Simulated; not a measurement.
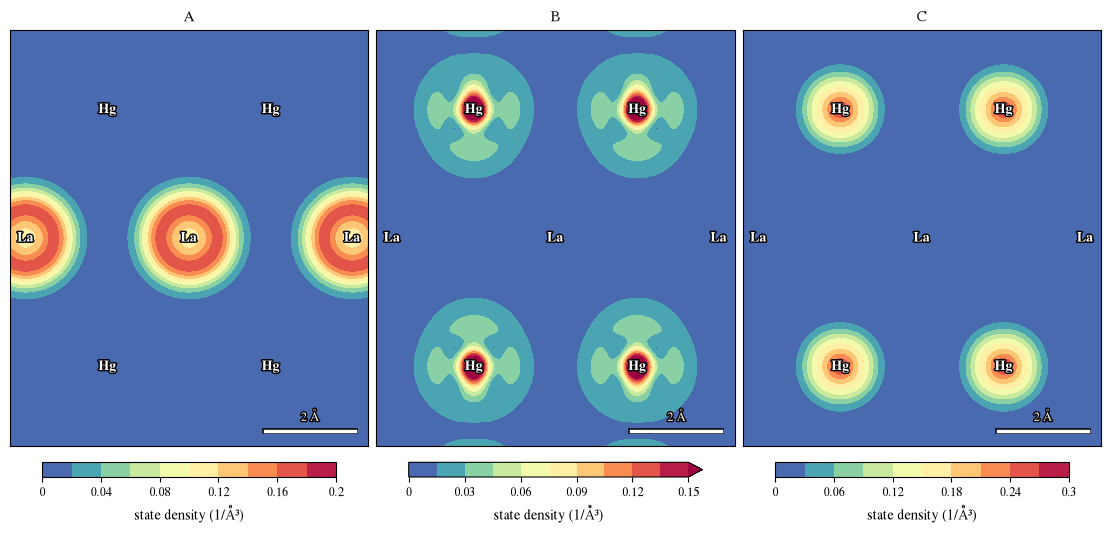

LaHg$_{2}$: densities of the states in three energy windows, on the (110) plane of the conventional cell.

Space group P6/mmm; the calculation finds a residual pressure of about 3 GPa at this fixed cell. Spin-orbit coupling, left out here, splits and shifts the levels of such heavy elements, by tenths of an eV up to several eV.

All numbers below come from DFT PBE, scalar-relativistic, plane waves, PAW.

Core electrons are frozen (PAW), so the fields are smoothed inside the atomic spheres.

### The windows, about the Fermi level, are −17.4 to −16.3 eV, −8.6 to −5.7 eV and −5.7 to −2.9 eV. Which panel shows which?

Panel A: −17.4 to −16.3 eV, a separate group of bands (semicore or deep states), mainly La 5p (over 95 %).
Panel B: −5.7 to −2.9 eV, the middle third of the occupied valence band, mainly Hg 6s (55 %), La 5d (20 %) and Hg 5d (15 %).
Panel C: −8.6 to −5.7 eV, the lower third of the occupied valence band, mainly Hg 5d (90 %).
The characters are Löwdin shares on a minimal set of atomic orbitals.

Run times: of two timed runs behind this (inputs of 3 atoms), the shorter took 17 s of wall time and the longer 38 s, on one thread of Arm Neoverse N1. Launch command: `dft run input.yaml --threads 1 --pin off --max-ram 2560MiB --backend cpu --events-out ev --progress --plain --runs-dir out`. The hosts were shared with other jobs. The program was a development build.
